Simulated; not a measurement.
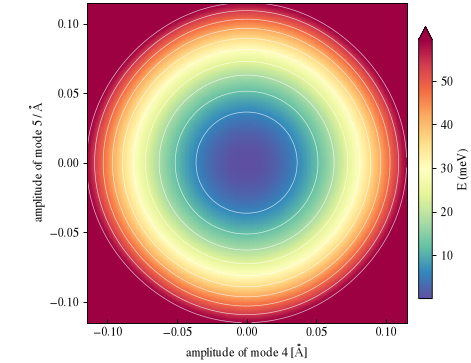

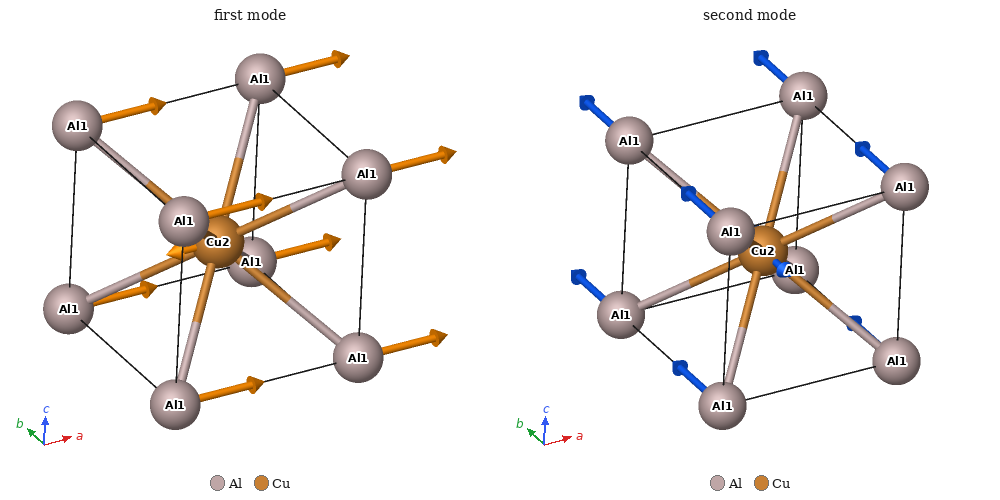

Energy landscape of AlCu (Pm-3m, No. 221; 2 atoms in the cell). The energy is mapped over two normal modes frozen in (zone-centre modes of the 2-atom cell of this scan). The first coordinate is: amplitude of mode 4 (253 cm⁻¹), largest displacement; the second: amplitude of mode 5 (253 cm⁻¹), largest displacement. Nothing is relaxed (the cell and all other modes fixed). The grid has 7 × 7 points; 10 points were computed and 39 follow by symmetry. Points are written as (first, second). Energies: meV per cell, counted from the lowest grid point. Method: DFT PBEsol, scalar-relativistic, plane waves, PAW. Settings: cutoff 520 eV, k-mesh 16×16×16, gaussian smearing 0.15 eV, no spin polarisation.

In the figure: a smooth colour map with a few white contour lines, one colour for all values above the top of the scale. Between grid points the surface is interpolated. The second picture is the structure at the lowest point

Question: What does the map say about the system?

Answer: The lowest grid point is at (0.000 Å, 0.000 Å). It is the only kind of minimum in the scanned range. The highest grid point, (−0.115 Å, −0.115 Å), lies 126 meV above the lowest.

Time for the 10 points that were run: 11 min on 1 thread of Arm Neoverse N1 (shared host).

PAW datasets: the set soft_1.
